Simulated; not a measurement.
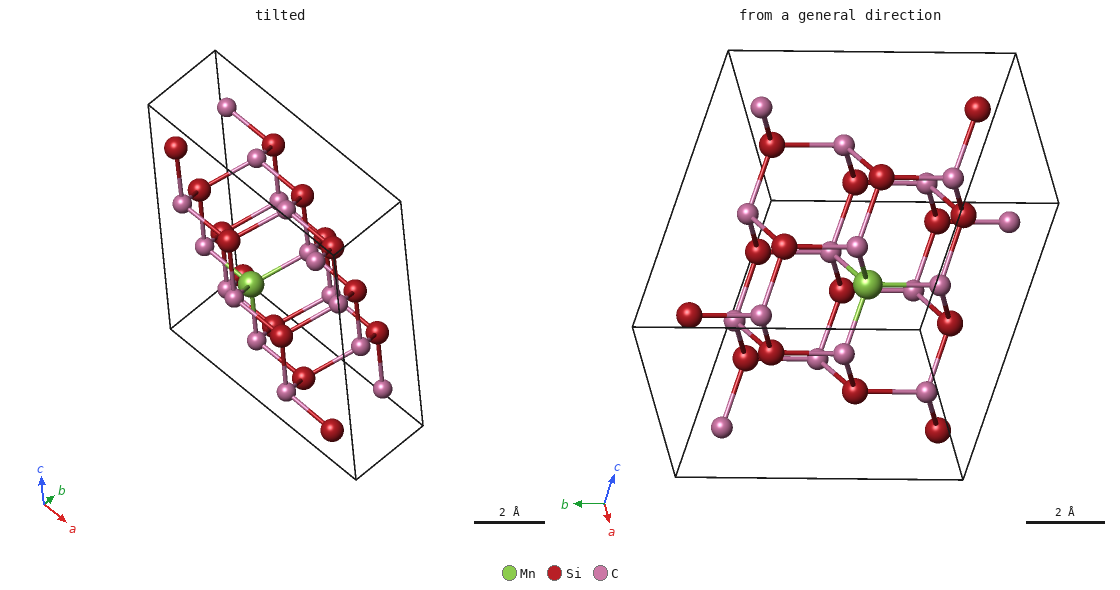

We look at a ball-and-stick model of the crystal slightly off an axis and from a general direction. The parallelepiped is the supercell. The host is SiC, in a cell of 32 sites, and the cell carries a charge of +1.

What kind of defect was put in?

Manganese on a silicon site (a substitutional impurity). It is bonded to four C in a tetrahedral arrangement at about 1.9 Å.

Results below were computed with DFT PBE, scalar-relativistic, plane waves, PAW; the settings were E_cut = 420 eV, a 2×2×2 sampling of the Brillouin zone, Gaussian smearing of 0.01 eV, collinear spins.

Does a spin moment come with the defect?

Yes, a net moment of 2.0 μB per cell in this solution.

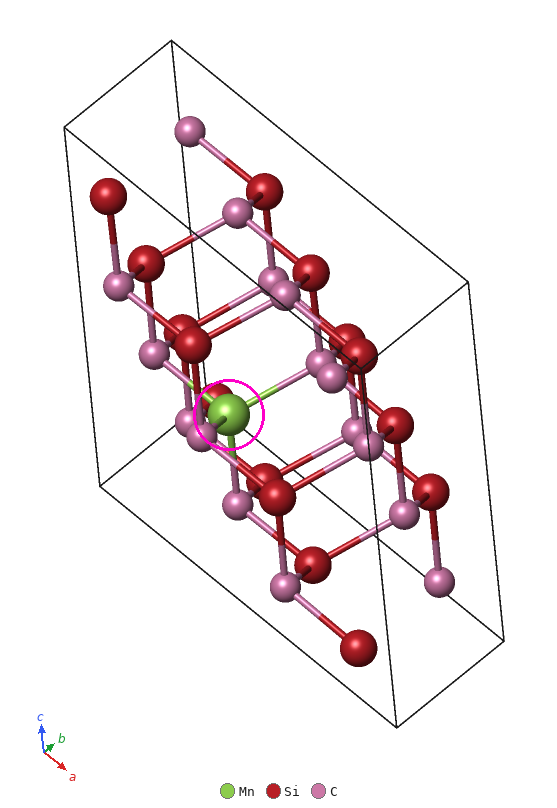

The same cell with a ring at the defect's site.

The atoms were relaxed in the host's cell with DFT PBE, scalar-relativistic, plane waves, PAW.

A run of the PBE relaxation behind this (32 atoms in its input) took 54 s on 4 threads of Arm Neoverse N1, with a peak memory of 1.1 GiB. The machine was shared with other jobs. The program was a development build.
